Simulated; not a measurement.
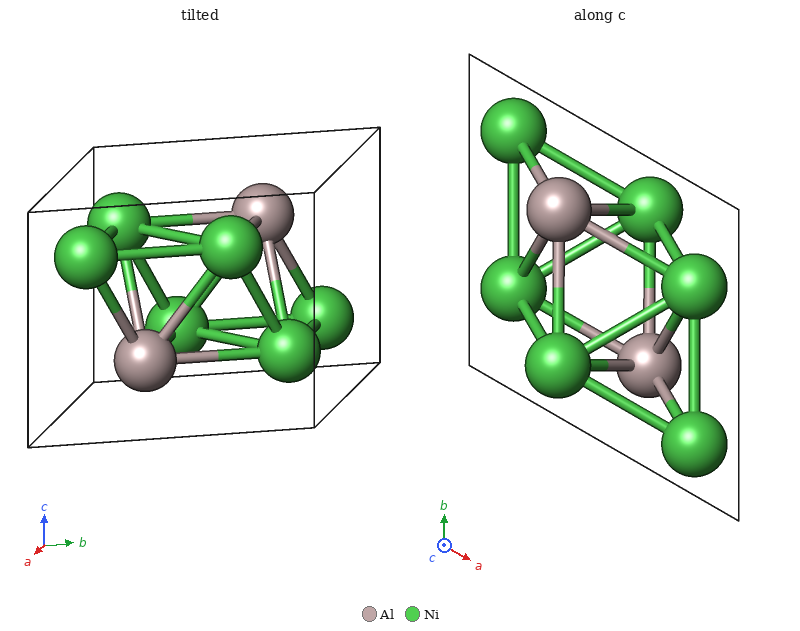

Drawn in the ball-and-stick manner and seen slightly off an axis and along the c axis. Atoms at the boundary of the conventional unit cell (the box) are drawn once for each face, edge or corner they touch. Cell: a = 5.07 Å, b = 5.07 Å, c = 4.08 Å, α = 90.00°, β = 90.00°, γ = 120.00°.

Starting structure: a structure listed in the Materials Project. Earlier steps of the study, as a rule a relaxation of our own, may have changed the cell and positions, so they can lie some per cent off the listed ones. It went into a calculation with the program.

Question: Caption:

Answer: It has the composition AlNi$_{3}$. The space group is P6_3/mmc (No. 194); the lattice is primitive hexagonal. Cell content 2 Al, 6 Ni; Z = 2. The neighbours of Al are twelve Ni in an anticuboctahedral arrangement at about 2.5 Å. Each Ni atom is coordinated by eight Ni and four Al in an anticuboctahedral arrangement (about 2.5 to 2.6 Å to Ni, 2.5 Å to Al). The bonds build a three-dimensional framework.

Theory: DFT PBE, scalar-relativistic, plane waves, PAW. Numerical settings: a 420 eV plane-wave basis, a 12×12×10 k-point grid, Gaussian smearing of 0.1 eV, no spin polarisation (a spin-restricted run, not always the ground state).

Question: Classify it as metallic or gapped, with the value.

Answer: No gap: in this calculation bands cross the Fermi level.

Question: How are the electrons shared out in a Bader analysis?

Answer: Al +1.83 e; Ni -0.61 e.

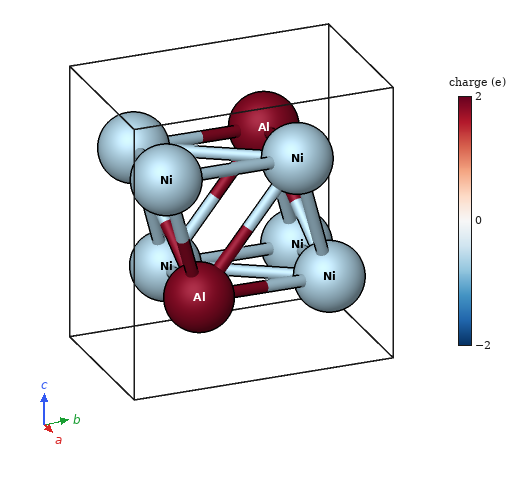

The atoms coloured by those charges. The run's cell of 8 atoms is drawn.

Question: Is the structure in equilibrium?

Answer: Yes. All forces vanish to within 0.01 eV/Å. The pressure is 0.0 GPa, close to zero.

Time and hardware: the PBE single point behind this (8 atoms in its input) took 3.4 min of wall time on one thread of Arm Neoverse V1, with a peak memory of 1 GiB. Launch command: `dft run input.yaml --threads 1 --pin off --max-ram 2560MiB --backend cpu --events-out ev --progress --plain --runs-dir out`. The host was shared with other jobs. The program was a development build.
